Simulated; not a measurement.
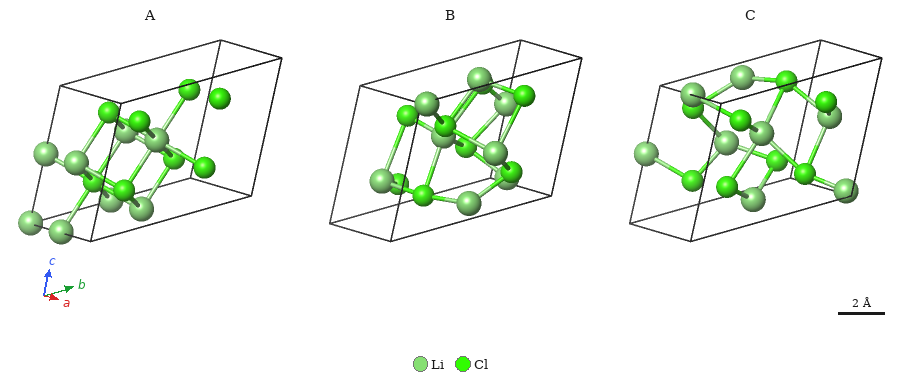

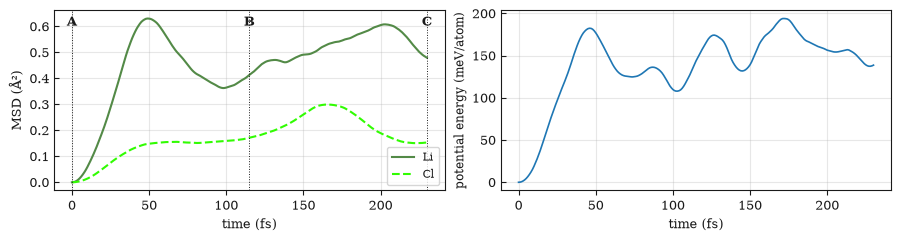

Molecular dynamics of a 16-atom cell of LiCl (set up in Fm-3m), 230 fs long. The cell was cut from the crystal with space group Fm-3m. Frames (A at 0 fs, B at 115 fs, C at 230 fs) and the history of the run. Style: ball-and-stick. Shown: the reduced simulation cell, slightly off an axis. Atoms that leave the cell re-enter on the other side. Bonds to atoms that aren't drawn are left out. Lengths and directions refer to the drawn axes.

Computed with DFT PBE, scalar-relativistic, plane waves, PAW. Set-up: plane-wave cutoff 420 eV; k-point mesh 2 × 2 × 2; Fermi-Dirac smearing 0.16 eV; low-accuracy preset; volume 1.15 times that of the reference cell; Langevin thermostat (NVT); set temperature 1800 K; time step 1 fs; friction 0.005 per fs.

Input
```yaml
accuracy: low
crystal:
  lattice:
    - [0.0, 5.32671, 5.32671]
    - [5.32671, 0.0, 5.32671]
    - [5.32671, 5.32671, 0.0]
  atoms:
    - { symbol: Li, position: [0.0, 0.0, 0.0] }
    - { symbol: Cl, position: [0.25, 0.25, 0.25] }
    - { symbol: Li, position: [0.0, 0.0, 0.5] }
    - { symbol: Cl, position: [0.25, 0.25, 0.75] }
    - { symbol: Li, position: [0.0, 0.5, 0.0] }
    - { symbol: Cl, position: [0.25, 0.75, 0.25] }
    - { symbol: Li, position: [0.0, 0.5, 0.5] }
    - { symbol: Cl, position: [0.25, 0.75, 0.75] }
    - { symbol: Li, position: [0.5, 0.0, 0.0] }
    - { symbol: Cl, position: [0.75, 0.25, 0.25] }
    - { symbol: Li, position: [0.5, 0.0, 0.5] }
    - { symbol: Cl, position: [0.75, 0.25, 0.75] }
    - { symbol: Li, position: [0.5, 0.5, 0.0] }
    - { symbol: Cl, position: [0.75, 0.75, 0.25] }
    - { symbol: Li, position: [0.5, 0.5, 0.5] }
    - { symbol: Cl, position: [0.75, 0.75, 0.75] }
basis:
  ecutwfc: 420.0
kpoints:
  mp_grid: { grid: [2, 2, 2] }
hamiltonian:
  xc: pbe
scf:
  occupations: { method: fermi_dirac, width: 0.16 }
  lower_state_search: "off"
md:
  timestep: 1
  n_steps: 230
  ensemble: nvt_langevin
  temperature: 1800.0
  initial_velocities: maxwell_boltzmann
  seed: 406378
  friction: 0.005
```

Launched with:
```bash
dft run input.yaml --threads 1 --pin off --max-ram 3072MiB --backend cpu --events-out ev --progress --plain --runs-dir out
```

### Describe the run.

In the second half of the run the atoms are, in the root-mean-square, this far from where they began (common drift taken out): Li 0.72 Å, Cl 0.47 Å. Against the typical shortest distance between atoms in the first frame, about 2.7 Å these are large excursions, but over 230 fs one can't yet tell strong vibration from the start of diffusion. Over the second half the temperature averages 1420 K (spread ±242 K). The potential energy in the second half lies on average 161 meV per atom above the first frame.

Limits of the set-up: the program's low-accuracy preset was used.

The PBE dynamics run behind this (16 atoms in its input) took 7.8 min of wall time on one thread (processor not recorded). The program was a development build.
